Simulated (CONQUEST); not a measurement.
# Run report: Rh, converge calculation

- system: Rh (2 atoms in the cell)
- method: Kohn-Sham DFT of a periodic cell, PBEsol, PseudoDojo NC PBEsol, no spin polarisation (CONQUEST 1.3)

The structure derives from an entry of the Crystallography Open Database. It belongs to a series of runs on one base structure; here: k_mesh = [6, 6, 4].

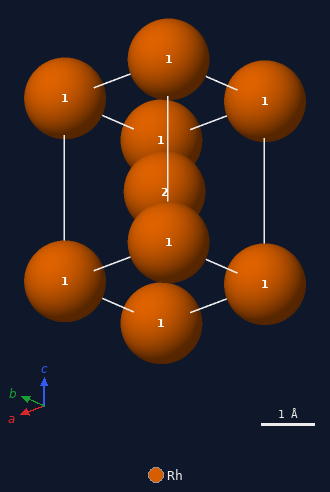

Fig. 1: The input geometry (spheres-only view of the cell of the calculation, seen at an oblique angle; atoms are numbered from 1 in the order of the input).

Input
```
IO.Title Rh
IO.Coordinates coords.dat
IO.FractionalAtomicCoords T
IO.Iprint 2
IO.Iprint_init 1
General.NumberOfSpecies 1
General.PseudopotentialType hamann
AtomMove.TypeOfRun static
AtomMove.FullStress T
Grid.GridCutoff 120
DM.SolutionMethod diagon
Diag.MPMesh T
Diag.GammaCentred T
Diag.MPMeshX 6
Diag.MPMeshY 6
Diag.MPMeshZ 4
Diag.kT 0.00183747
minE.SCTolerance 1e-6
SC.MaxIters 100
IO.AtomChargeOutput T
%block ChemicalSpeciesLabel
1 102.910 Rh
%endblock
```

Run on 1 thread of INTEL XEON PLATINUM @ 2.10GHz (Emerald Rapids), 24 GiB of memory available, shared host.

Launch command:
```bash
OMP_NUM_THREADS=1 Conquest
```

The program's output
```
Simulation cell dimensions:     5.0720 a0 x     5.0720 a0 x     7.1728 a0

      Atomic coordinates (a0)
         Atom         X         Y         Z  Species
            1    0.0030    5.0331    0.0331        1
            2    2.5201    2.5398    3.5920        1

         Monkhorst-Pack mesh:   6 x   6 x   4 gamma-centred
        This calculation includes non-local pseudopotentials,
         with a maximum core radius of      7.65940585

    Job title: Rh
    Job to be run: static calculation

    Ground state search:
      Support functions represented with PAO basis
      1:1 PAO to SF mapping
      Non-spin-polarised electrons
      Solving for the K matrix using diagonalisation
      Using Fermi-Dirac smearing

    Integration grid size:     32 x   32 x   36

    Integration grid spacing:  0.158 a0 x 0.158 a0 x 0.199 a0

    Number of species:  1
    --------------------------------------------------------
    |   #  mass (au)  Charge (e)  SF Rad (a0)  NSF  Label  |
    --------------------------------------------------------
    |   1    102.910      17.000        7.970   19  Rh     |
    --------------------------------------------------------
          SCF tolerance:                 0.00000100
          SCF iterations:               100

    LibXC version:  6. 2. 2
    Using the GGA functional Perdew, Burke & Ernzerhof SOL
    Using the GGA functional Perdew, Burke & Ernzerhof SOL

           radial cut-off to be used is taken to be max PAO cut-off radius for this species:    7.659406

           greatest ang. mom. for making density from PAOs:  2
    Minimum blocs/proc is      576. Maximum blocs/proc is      576
    set_atom_dens: In set_atomic_density, electrons :      34.000000000000
 matrix_size & matrix_size_padH =           38          38

    Screened ion int: energy:    -188.207327233903 Ha

    new_SC_potl: Starting.  Tolerance:  0.10000E-05

    PulayMixSC: Starting Pulay mixing, A_up =  0.500 A_dn =  0.500
    PulayMixSC: Spin non-polarised calculation.
          Harris-Foulkes Energy            :      -234.449839399956545 Ha
          GroundState Energy (E-(1/2)TS)   :      -234.450108211719964 Ha
          Free Energy (E-TS)               :      -234.450377023483384 Ha
          DFT Total Energy                 :      -234.359453888077695 Ha
          Total number of electrons        :        33.999999999999979
    PulayMixSC: Pulay iteration     1 residual:              0.48661E-02
          Harris-Foulkes Energy            :      -234.409184248294991 Ha
          GroundState Energy (E-(1/2)TS)   :      -234.409587675799230 Ha
          Free Energy (E-TS)               :      -234.409991103303497 Ha
          DFT Total Energy                 :      -234.408071128353640 Ha
          Total number of electrons        :        34.000017848978509
    PulayMixSC: Pulay iteration     2 residual:              0.91010E-03
          Harris-Foulkes Energy            :      -234.408634832419523 Ha
          GroundState Energy (E-(1/2)TS)   :      -234.409023357491236 Ha
          Free Energy (E-TS)               :      -234.409411882562949 Ha
          DFT Total Energy                 :      -234.408571131427067 Ha
          Total number of electrons        :        34.000026528042184
    PulayMixSC: Pulay iteration     3 residual:              0.39480E-03
          Harris-Foulkes Energy            :      -234.408565829447326 Ha
          GroundState Energy (E-(1/2)TS)   :      -234.408959630996009 Ha
          Free Energy (E-TS)               :      -234.409353432544663 Ha
          DFT Total Energy                 :      -234.408565003012882 Ha
          Total number of electrons        :        34.000034169687339
    PulayMixSC: Pulay iteration     4 residual:              0.15248E-04
          Harris-Foulkes Energy            :      -234.408565730011503 Ha
          GroundState Energy (E-(1/2)TS)   :      -234.408959884247565 Ha
          Free Energy (E-TS)               :      -234.409354038483627 Ha
          DFT Total Energy                 :      -234.408554525282085 Ha
          Total number of electrons        :        34.000035234472911
    PulayMixSC: Pulay iteration     5 residual:              0.33691E-04
          Harris-Foulkes Energy            :      -234.408564928172723 Ha
          GroundState Energy (E-(1/2)TS)   :      -234.408959061715024 Ha
          Free Energy (E-TS)               :      -234.409353195257324 Ha
          DFT Total Energy                 :      -234.408564869226041 Ha
          Total number of electrons        :        34.000035161098324
    PulayMixSC: Pulay iteration     6 residual:              0.34831E-05
          Harris-Foulkes Energy            :      -234.408565386109444 Ha
          GroundState Energy (E-(1/2)TS)   :      -234.408959446539313 Ha
          Free Energy (E-TS)               :      -234.409353506969182 Ha
          DFT Total Energy                 :      -234.408565385903671 Ha
          Total number of electrons        :        34.000035471954611
    PulayMixSC: Pulay iteration     7 residual:              0.84696E-06
    PulayMixSC: Reached SCF tolerance of  0.84696E-06 after      7 iterations
      | Number of electrons      =        34.000035
      |* band energy as 2Tr[K.H] =       -41.819253684297053 Ha
      |  screened ion-ion energy =      -188.207327233903470 Ha
      |  Ha correction           =         1.899743901311596 Ha
      |  XC correction           =        -6.281728189095000 Ha
      | GS Energy as E-(1/2)TS   =      -234.408959446539313 Ha
      | Free Energy as E-TS      =      -234.409353506969182 Ha
      |* Harris-Foulkes energy   =      -234.408565386109444 Ha
      |* DFT total energy        =      -234.408565385903671 Ha
      |  estimated accuracy      =        -0.000000000205773 Ha

    force: Forces on atoms (Ha/a0)
    force:  Atom   X              Y              Z
    force:     1  -0.0012618399   0.0027787749  -0.0027428720
    force:     2   0.0011609481  -0.0028444946   0.0031776108

    force: Maximum force :        0.00317761(Ha/a0) on atom         2 in z direction
    force: Force Residual:        0.00426458 Ha/a0
    force: Total stress:         -3.55260318     0.06105417    -0.02277129 GPa
                             0.06105417    -3.50133572     0.06899330
                            -0.02277129     0.06899330     2.52902910
    force: Average pressure:      1.50830327 GPa

    force: Finished force
    get_E_and_F: Change in energy during last step of electronic optimisation: -0.45794E-06

    BIBLIOGRAPHY: Please consider citing the following references in the conquest.bib file

    CONQUEST:         Bowler2002pt, Miyazaki2004, Nakata2020
    Basis:            Bowler2019
    DM:               Bowler:2006xr
    Pseudopotentials: Hamann2013, Bowler2019
    XC references from LibXC:
```

File coords.dat
```
    5.0719591730     0.0000000000     0.0000000000
    0.0000000000     5.0719591730     0.0000000000
    0.0000000000     0.0000000000     7.1728334512
2
  0.0005820000  -0.0076560000   0.0046140000 1 T T T
  0.4968650000   0.5007450000   0.5007840000 1 T T T
```

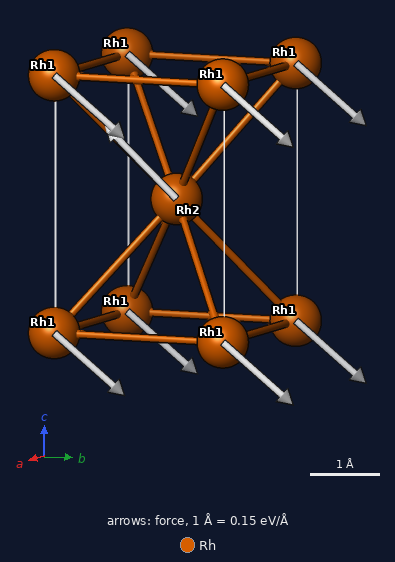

Fig. 2: Forces on the atoms as white arrows (ball-and-stick view of the cell of the calculation, seen slightly off an axis; atoms are numbered from 1 in the order of the input). The largest act on Rh2 (0.23 eV/Å); Rh1 (0.21 eV/Å). The geometry is not a stationary point of this energy.

Summary

```json
{"quantity": "outcome", "value": "converged"}
{"quantity": "space group (tolerance 0.01 Å)", "value": "P-1 (2)"}
{"quantity": "electrons treated", "value": "34"}
{"quantity": "free energy", "value": "−6378.6035 eV"}
{"quantity": "Fermi energy of the self-consistent step", "value": "−6.103 eV"}
{"quantity": "gap on the k-point mesh", "value": "none (metallic)"}
{"quantity": "pressure", "value": "1.51 GPa"}
{"quantity": "largest force (length of the vector)", "value": "0.227 eV/Å"}
{"quantity": "wall time", "value": "46 s"}
{"quantity": "peak memory", "value": "0.65 GiB"}
```
